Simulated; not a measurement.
System: VPt₂, space group Immm (No. 71).

Structure:
```
CELL_PARAMETERS angstrom
2.74208 0.00000 0.00000
0.00000 3.82305 0.00000
0.00000 0.00000 8.41731
ATOMIC_POSITIONS crystal
V 0.00000 0.00000 0.00000
V 0.50000 0.50000 0.50000
Pt 0.50000 0.50000 0.83959
Pt 0.00000 0.00000 0.66041
Pt 0.00000 0.00000 0.33959
Pt 0.50000 0.50000 0.16041
```

Input of one of the runs behind the figure:
```
crystal:
  lattice:
    - [2.7420769654, 0.0, 0.0]
    - [0.0, 3.8230544026, 0.0]
    - [0.0, 0.0, 8.4173076933]
  atoms:
    - { symbol: V, position: [0.0, 0.0, 0.0] }
    - { symbol: V, position: [0.5, 0.5, 0.5] }
    - { symbol: Pt, position: [0.5, 0.5, 0.8395912996] }
    - { symbol: Pt, position: [0.0, 0.0, 0.6604087004] }
    - { symbol: Pt, position: [0.0, 0.0, 0.3395912996] }
    - { symbol: Pt, position: [0.5, 0.5, 0.1604087004] }
basis:
  ecutwfc: 420
kpoints:
  mp_grid: { grid: [14, 10, 4] }
hamiltonian:
  xc: pbe
scf:
  occupations: { method: gaussian, width: 0.1 }
output:
  forces: true
  stress: true
  eigenvalues: true
```

How it was computed, with an electronic-structure code: energy, stress and cell of a relaxed crystal along a series of strains, atoms and what the cell freedom names relaxed within the symmetry; stress is positive in compression; plane waves with PAW datasets, Γ-centred k mesh; energies extrapolated to zero smearing. Level: PBE, no spin polarisation.

- wave cutoff: 420 eV
- k mesh: 14×10×4
- occupations: Gaussian
- smearing width: 0.1 eV
- strain kind: shear ca
- cell freedom: cell held, c moved along a by strain times its height

Predict the energy change and stress xx against strain. The strain takes the values −6, −4, −2, 0, 2, 4, 6 %.

The energy rises on both sides of the starting structure, which is therefore the lowest of these points. The energy change is 13.73 meV/atom at strain −6 % and 13.73 meV/atom at 6 %; the lowest computed point is at strain 0 % (0.00 meV/atom), in a single well. The stress xx goes from −0.06 GPa at strain −6 % to −0.06 GPa at 6 %, not monotonically, with a low of −0.14 GPa at 0 %. The solid is metallic at every point.

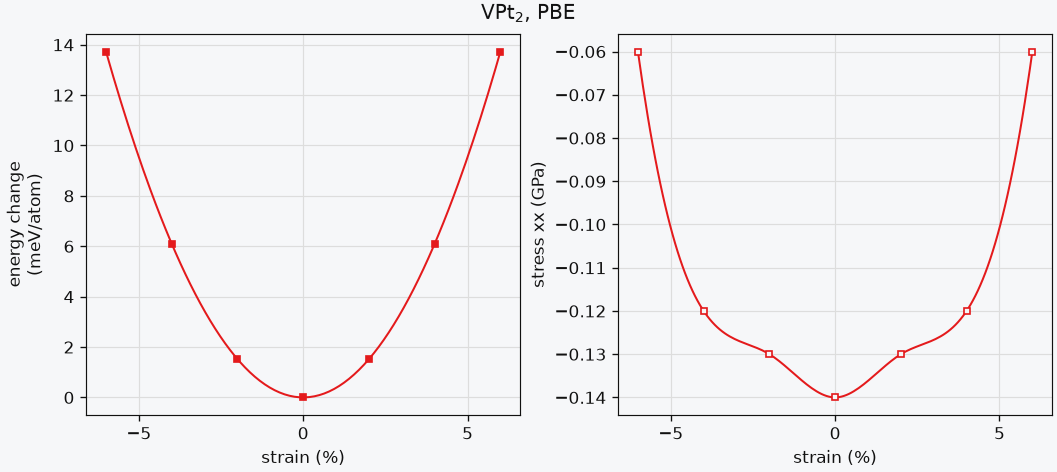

Limits of the calculation: given cell holds a small stress on this mesh.

Wall-clock times with 6 atoms in the input: PBE single point, 20 s; PBE relaxation (6 runs), 45 to 69 s each. They ran on one thread (processor not recorded). This isn't a like-for-like benchmark. The program was a development build.
